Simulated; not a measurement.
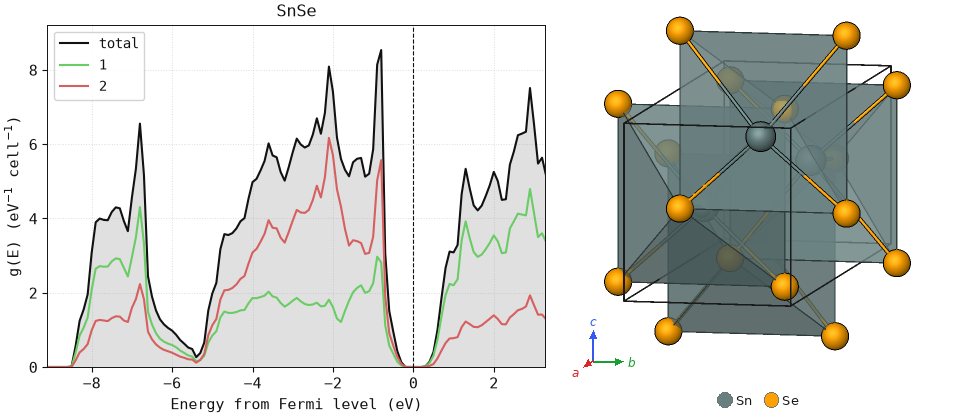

Density of states, beside the structure. Energies are counted from the Fermi level. The partial curves are projected on Löwdin-orthogonalised atomic shells.

The material is SnSe, space group Pnma, 8 atoms in the cell; a = 11.48 Å, b = 4.17 Å, c = 4.39 Å, α = 90.00°, β = 90.00°, γ = 90.00°.

DFT PBE+D3(BJ), scalar-relativistic, plane waves, PAW, no spin polarisation, 4×8×8 k mesh.

### Assign each number in the legend. The candidates: Se, Sn.

1 is Sn; 2 is Se.

### Is there a gap at the Fermi level, and how wide?

There is a gap; over the k points computed it is 0.43 eV.

Run time: a run of the PBE+D3(BJ) single point behind this needed 2.9 min on 2 threads of Intel Xeon Platinum 8175M (Skylake/Cascade Lake). Shared host; development build.
